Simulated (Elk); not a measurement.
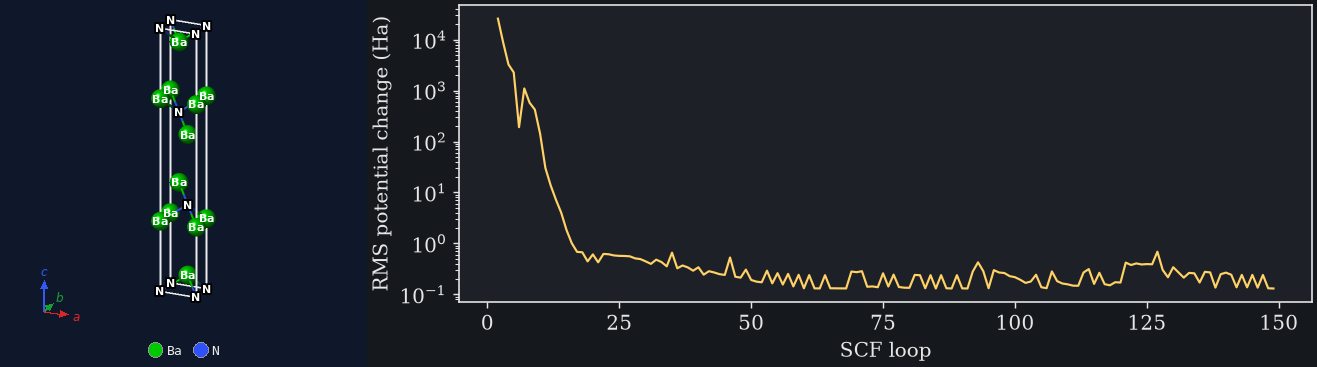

Beside the plot: the structure in its conventional cell.

Plot: SCF loops of a calculation: RMS potential change. The run: Ba2N (R-3m, 3 atoms in the cell), by Elk 11.2.3, patched build, DFT, TB-mBJ exchange potential with LDA correlation, all-electron APW+lo, Dirac cores, scalar-relativistic bands; R·Gmax 8, smearing of 0.014 eV, 8×8×8 k-mesh. The target for the potential change is 10⁻⁶ Ha, and the program also tests an averaged energy change.

It did not converge: it stopped after 150 loops. After 1 sharp jump up on the way, the potential change stalls around 0.2 from about step 19 on. The potential change starts near 3 × 10⁴ and ends near 0.1 Ha.

Cost: the Elk run behind this (3 atoms in its input) lasted 22 min of wall time on one thread (processor not recorded).
